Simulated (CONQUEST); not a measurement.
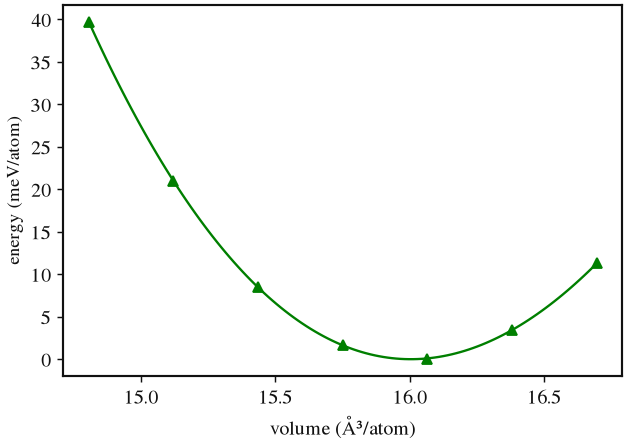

Calculation (CONQUEST 1.3): DFT in numerical atomic orbitals with pseudopotentials, no spin polarisation; energies at scaled volumes of the given cell, shape and fractions fixed, counted from the fit's minimum, third-order Birch-Murnaghan fit. Level: PBE.

k mesh 7×7×3; occupations Fermi–Dirac; smearing width 0.05 eV; potentials PseudoDojo NC PBE; program settings basis DZP, grid points 36,36,80.

Cell as given: a = 3.841 Å, b = 3.841 Å, c = 8.540 Å, α = 90.00°, β = 90.00°, γ = 90.00°; 8 atoms.

Figure. Energy against volume for TaAl₃, space group I4/mmm (No. 139).

A third-order Birch–Murnaghan fit gives V0 = 16.00 Å³/atom, B0 = 128 GPa and B′ = 3.0. The energy is 39.74 meV/atom at volume 14.81 Å³/atom and 11.27 meV/atom at 16.70 Å³/atom; the lowest computed point is at volume 16.07 Å³/atom (0.04 meV/atom), in a single well.

Note: the atomic fractions, and in a volume scan the shape, are frozen while scaling, which makes layered, chain and framework solids too stiff.

The PBE equation of state behind this took 13 min (wall time) on one thread of Intel Xeon Platinum 8488C (Sapphire Rapids). The host was shared with other jobs.
